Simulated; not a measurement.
System: SiGe8H3 (slab).

Input

```
crystal:
  lattice:
    - [8.0601468099, 0.0, 0.0]
    - [-4.0300734049, 6.9802918956, 0.0]
    - [0.0, 0.0, 24.578276445]
  atoms:
    - { symbol: Ge, position: [0.6666666667, 0.3333333333, 0.3254906835] }
    - { symbol: Ge, position: [0.6666666667, 0.8333333333, 0.3254906835] }
    - { symbol: Ge, position: [0.1666666667, 0.3333333333, 0.3254906835] }
    - { symbol: Ge, position: [0.1666666667, 0.8333333333, 0.3254906835] }
    - { symbol: Ge, position: [0.5, 0.5, 0.3589606989] }
    - { symbol: Ge, position: [0.5, 0.0, 0.3589606989] }
    - { symbol: Ge, position: [0.0, 0.5, 0.3589606989] }
    - { symbol: Ge, position: [0.0, 0.0, 0.3589606989] }
    - { symbol: Ge, position: [-0.0019384989, 0.4971967436, 0.4645966412] }
    - { symbol: Ge, position: [-0.0002017867, -0.002566786, 0.4647269662] }
    - { symbol: Ge, position: [0.5018016966, 0.4970679586, 0.4644607334] }
    - { symbol: Ge, position: [0.5036762262, -3.04379e-05, 0.46446542] }
    - { symbol: Ge, position: [0.8337835129, 0.6650314087, 0.4977281778] }
    - { symbol: Ge, position: [0.8353513108, 0.1653190389, 0.4979089597] }
    - { symbol: Ge, position: [0.3333926582, 0.6645026598, 0.4938707927] }
    - { symbol: Ge, position: [0.3337011013, 0.1634860434, 0.4960662531] }
    - { symbol: Si, position: [0.3072229938, 0.4316166783, 0.6285836043] }
    - { symbol: Si, position: [0.5092957413, 0.7662123575, 0.6260664143] }
    - { symbol: H, position: [0.2099372154, 0.3763741346, 0.6829390403] }
    - { symbol: H, position: [0.425539634, 0.3370524747, 0.6219575643] }
    - { symbol: H, position: [0.1550708736, 0.3559997392, 0.5854965545] }
    - { symbol: H, position: [0.3978884789, 0.8670670851, 0.6179602749] }
    - { symbol: H, position: [0.6595621042, 0.8280372366, 0.5826955203] }
    - { symbol: H, position: [0.610928343, 0.8282174235, 0.6797533123] }
basis:
  ecutwfc: 420
kpoints:
  mp_grid: { grid: [3, 3, 1] }
hamiltonian:
  xc: pbe
  dispersion: d3bj
scf:
  occupations: { method: gaussian, width: 0.1 }
output:
  forces: true
  eigenvalues: true
  write_density: true
  volumetric_format: npy
efield:
  axis: 3
  dipole_correction: true
  ramp_width: 0.04
```

Launched as:

```sh
dft run input.yaml --threads 4 --pin off --max-ram 10240MiB --backend cpu --events-out ev --progress --plain --runs-dir out
```

These are results of an electronic-structure code, DFT PBE+D3(BJ), scalar-relativistic, plane waves, PAW, not measurements.

### What can the converged valence pseudo-density tell about the bonding?

Si–H (1.50 Å): ρ at the midpoint is about 0.72 e/Å³.

### Does the calculation give a band gap?

It has no gap at the Fermi level in this calculation.

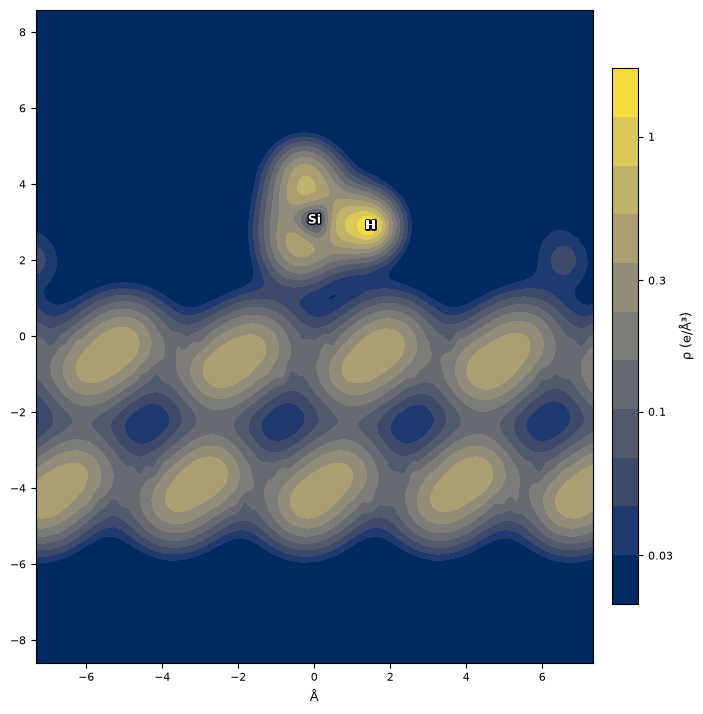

Computed valence pseudo-density on the (110) plane of the calculation cell, a cut from vacuum to vacuum. Atoms just off the plane (Ge, 0.9 Å away) can leave unmarked features too.

Core electrons are frozen (PAW), and the valence fields are smoothed inside the atomic spheres.

Time and hardware: the PBE+D3(BJ) single point behind this (24 atoms in its input) took 30 s on 4 threads of Arm Neoverse V2, with a peak memory of 3.5 GiB. The host was shared with other jobs. The program was a development build.
